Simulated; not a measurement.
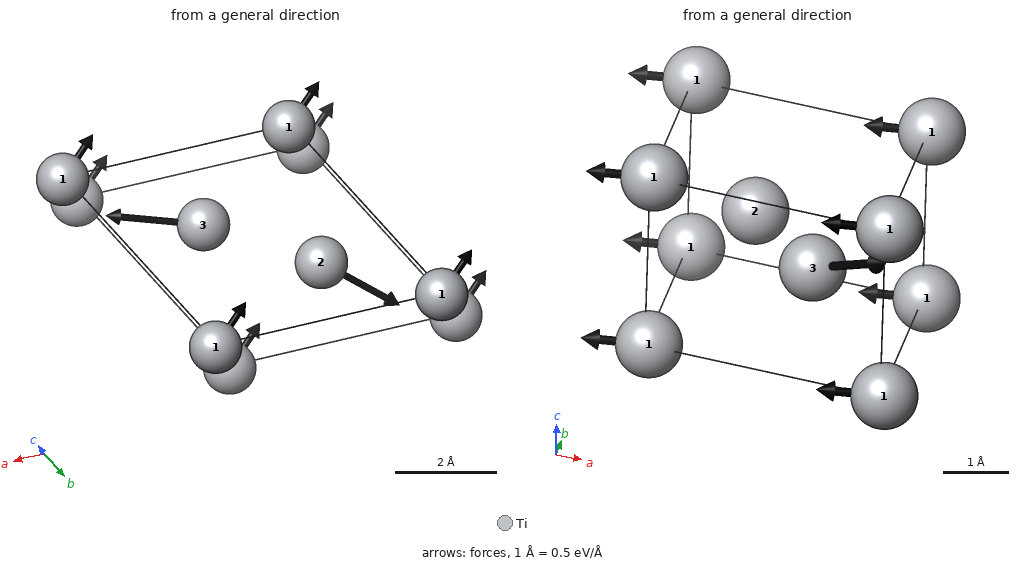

A spheres-only rendering, viewed from two general directions. Thin lines show the simulation cell, with boundary atoms drawn in all their periodic places. The arrows are the computed forces on the atoms.

System: Ti. Calculation details: DFT PBE, scalar-relativistic, plane waves, PAW; 420 eV cutoff, a 10×10×14 grid in reciprocal space, Gaussian smearing of 0.1 eV, no spin polarisation.

**Is the structure at rest?**

No. The atoms still feel forces of up to about 0.75 eV/Å, far above a usual threshold of 0.01 to 0.03 eV/Å.

The structure comes from a structure listed in the Materials Project. The cell was then strained or its atoms displaced on purpose. A calculation with the program used it as input.

The PBE single point behind this (3 atoms in its input) took 2.8 min of wall time on one thread (processor not recorded). The program was a development build.
